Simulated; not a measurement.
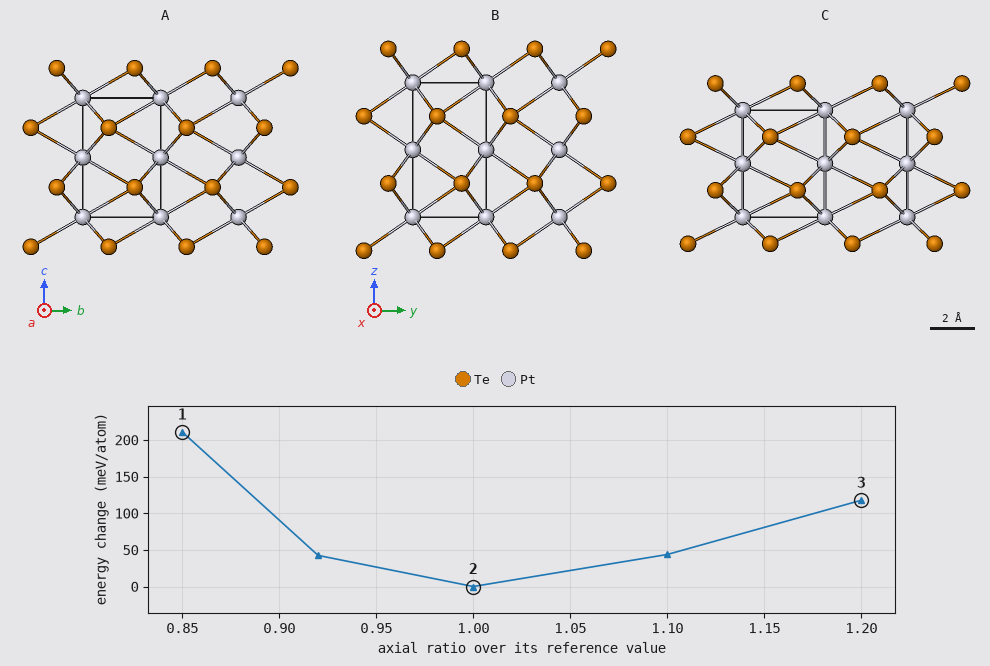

A scan of a crystal of TePt (P6_3/mmc): the ratio of the cell's length along z to its lengths across, counted as 1 for the reference, is changed at fixed volume (a c/a path), with the atoms kept at their fractional coordinates. x, y and z are the Cartesian axes of the input. The frames are shuffled; the numbered points of the plot belong to them. Style: ball-and-stick. Shown: the cell of the calculation, repeated 1 × 2 × 1 with one cell outlined, along the a axis.

Method: DFT LDA, scalar-relativistic, plane waves, PAW. Settings: plane-wave cutoff 420 eV; k-point mesh 15 × 15 × 10; occupations gaussian; smearing width 0.15 eV; no spin polarisation. Energies (free energies at the smearing named) are counted from the cell as listed in its source, which wasn't relaxed.

**Match the frames to the points.**

Point 1 is frame C (the relative ratio 0.85, 210.8 meV/atom); 2 is frame A (the relative ratio 1.00, 0.0 meV/atom); 3 is frame B (the relative ratio 1.20, 117.7 meV/atom). Of the computed points the lowest is at the relative ratio 1.00, 0.0 meV/atom. At the ends of the scan the energy is 210.8 meV/atom (0.85) and 117.7 meV/atom (1.20). The unrelaxed reference is under a pressure of 8.7 GPa. The distortion keeps the space group P6_3/mmc. At the relative ratio 1.20 the cell of the drawing goes a 4.111 → 3.869 Å, b 4.111 → 3.869 Å, c 5.446 → 6.150 Å.

Time and hardware: 5 of the runs behind this (LDA single point; inputs of 4 atoms) took 19 to 22 s of wall time each (median 21 s), on one thread (processor not recorded). The program was a development build.
